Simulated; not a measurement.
## LaMg: 5 runs along one coordinate

System: LaMg (Pm-3m, 2 atoms in the cell).
Method: Kohn-Sham DFT of a periodic cell, PBE, built-in PAW, no spin polarisation.

The 5 runs differ only in the geometry, by an even scaling of the cell at fixed fractional positions. The structure derives from an entry of the Crystallography Open Database.

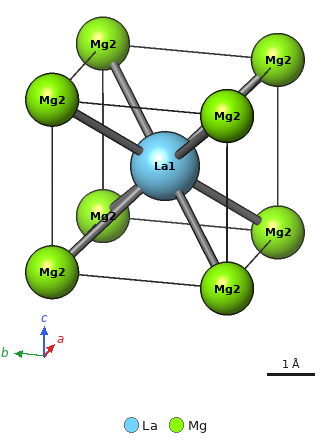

Figure 1. The structure of run 3 (ball-and-stick view of the cell of the calculation, seen at an oblique angle; atoms are numbered from 1 in the order of the input).

## Input of run 3
```yaml
crystal:
  lattice:
    - [3.9383884599, 0.0, 0.0]
    - [0.0, 3.9383884599, 0.0]
    - [0.0, 0.0, 3.9383884599]
  atoms:
    - { symbol: La, position: [0.5, 0.5, 0.5] }
    - { symbol: Mg, position: [0.0, 0.0, 0.0] }
hamiltonian:
  xc: pbe
  pseudopotentials: { kind: paw }
kpoints:
  mp_grid: { grid: [7, 7, 7] }
scf:
  occupations: { method: fermi_dirac, width: 0.05 }
output:
  forces: true
  stress: true
  eigenvalues: true
```

Command:
```bash
dft run input.yaml --threads 2 --pin off --max-ram 5120MiB --backend cpu --events-out ev --progress --plain --runs-dir out
```

Run 4 differs from it as follows:
```diff
-    - [3.9383884599, 0.0, 0.0]
-    - [0.0, 3.9383884599, 0.0]
-    - [0.0, 0.0, 3.9383884599]
+    - [3.965, 0.0, 0.0]
+    - [0.0, 3.965, 0.0]
+    - [0.0, 0.0, 3.965]
```

## Results, with one run withheld

| run | volume per atom (Å³) | free energy per atom, from the lowest run given (meV) | pressure (GPa) |
| --- | --- | --- | --- |
| 1 | 29.297 | 13.90 | 2.65 |
| 2 | 29.921 | 5.33 | 1.77 |
| 3 | 30.544 | 0.00 | 0.98 |
| 4 | 31.167 | ? | ? |
| 5 | 33.037 | 5.97 | −1.59 |

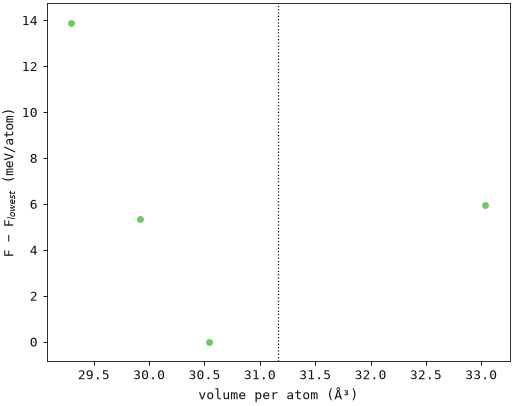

Figure 2. Free energy per atom of the runs given; the dotted line marks run 4.

Estimate the energy of run 4 from the others.

A quadratic polynomial in V^(−2/3) (the Birch–Murnaghan form), fitted to the 4 runs given, misses them by at most 0.02 meV per atom. With x = V^(−2/3) − 0.10211 Å⁻², it reads F = −0.5683 + 2356.2 x + 7.3581e+05 x² (meV per atom). At run 4 it gives −2.30 meV per atom, and the run itself gives −2.36. The slope of the fit gives a pressure −dF/dV of 0.24 GPa there, and the run prints 0.25 GPa. The fit has its minimum at 31.383 Å³ per atom, where V d²F/dV² gives 33.7 GPa: the bulk modulus at this level, since symmetry fixes the shape and the positions.

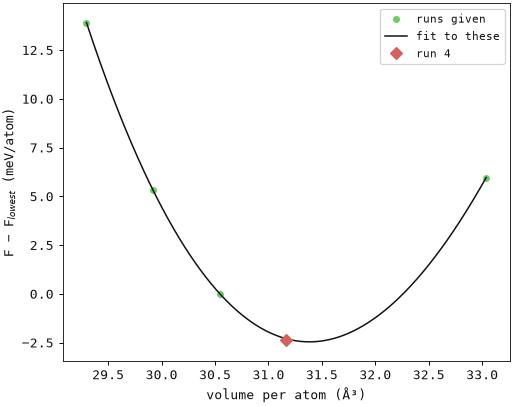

Figure 3. The fit and the withheld run.

## Output, shortened to warnings, some set-up lines, iterations and results (run 4)
```
Basis set: ecut = 420 eV, 1213 PW (Γ), exchange–correlation on 54×54×54 points (8 copies of the dense FFT grid, shifted against one another)
Symmetry: 48 space group operations
k-points: 20 of 343
Initial density: superposition of atomic densities (neutral atoms: chi_scale 0, normalization atom), corrected by the library's trained network
[...]
SCF iter   1: F=—  HF=-8174.126729 eV  |F-HF|=—  |Δ(HF+E_count)|=         —  Δρ=1.77e-3  dr2=2.06e-3  ethr=1.77e-3  ⟨swp⟩=3.9  Hψ=1316  notcnv=0
SCF iter   2: F=—  HF=-8174.126897 eV  |F-HF|=—  |Δ(HF+E_count)|=   1.68e-4  Δρ=1.13e-3  dr2=1.03e-3  ethr=9.83e-6  ⟨swp⟩=2.0  Hψ=596  notcnv=0
SCF iter   3: F=—  HF=-8174.126961 eV  |F-HF|=—  |Δ(HF+E_count)|=   6.35e-5  Δρ=1.81e-4  dr2=2.32e-5  ethr=4.92e-6  ⟨swp⟩=2.0  Hψ=441  notcnv=0
SCF iter   4: F=—  HF=-8174.126990 eV  |F-HF|=—  |Δ(HF+E_count)|=   2.99e-5  Δρ=4.81e-5  dr2=1.99e-6  ethr=1.10e-7  ⟨swp⟩=2.9  Hψ=498  notcnv=0
SCF iter   5: F=—  HF=-8174.126990 eV  |F-HF|=—  |Δ(HF+E_count)|=   1.41e-7  Δρ=1.32e-5  dr2=1.56e-7  ethr=9.49e-9  ⟨swp⟩=2.0  Hψ=506  notcnv=0
SCF iter   6: F=-8174.126990 eV  HF=-8174.126990 eV  |F-HF|=3.10e-9  |Δ(HF+E_count)|=   2.09e-8  Δρ=5.59e-6  dr2=1.58e-8  ethr=4.76e-10  ⟨swp⟩=5.8  Hψ=1366  notcnv=0
SCF 1 converged in 6 iterations: F = -8174.126990 eV  dr2 = 1.58e-8
SCF converged after 6 iterations
Free energy (F): -8174.126990 eV
Harris-Foulkes:  -8174.126990 eV  (|F-HF|=3.10e-9)
Internal energy: -8174.101576 eV  (E = F + TS)
E sigma→0 (E₀):  -8174.114283 eV
Entropy (-TS):   -0.025414 eV (-12.707 meV/atom)
Fermi energy:    8.420195 eV
--- Per-component energies (eV) ---
  E_band       = -399.853233
  E_kinetic    = 266.270197
  E_local      = -2010.755410  (includes V_loc(G=0)·N_el)
  E_nonlocal   = 190.564269
  E_hartree    = 714.245462
  E_xc         = -167.155303
  E_vxc        = -183.400764  (∫ρ·V_xc dr)
  E_paw        = -5708.296790  (= ΣΔE_a)
  E_vpaw       = -91.019899  (= ΣTr[D̂ρ^β])
  E_aug_tail   = -0.000003  (compensation charges beyond the density's cutoff)
  E_ewald      = -1458.973998
  E_smearing   = -0.025414  (= −TS)
  E_closure    = 0.000000  (closes the sum)
  Σ components = -8174.126990   (vs F -8174.126990, Δ=0.00e0)
--- Forces (eV/Å), atoms counted from 1 ---
  atom   1  La     0.00000000     0.00000000    -0.00000000
  atom   2  Mg     0.00000000    -0.00000000     0.00000000
  max |Σ_I F_I| component: 7.63e-30 eV/Å
--- Stress (GPa, compression-positive) ---
        0.246327      -0.000000      -0.000000
       -0.000000       0.246327       0.000000
        0.000000       0.000000       0.246327
  P = ⅓ Tr σ = 0.2463 GPa (2.463 kbar)
```

Cost: 5 timed runs behind this (PBE single point; inputs of 2 atoms) took 0.77 to 0.83 s of wall time each (median 0.78 s), on 2 threads of Arm Neoverse V1. The hosts were shared with other jobs. The program was a development build.
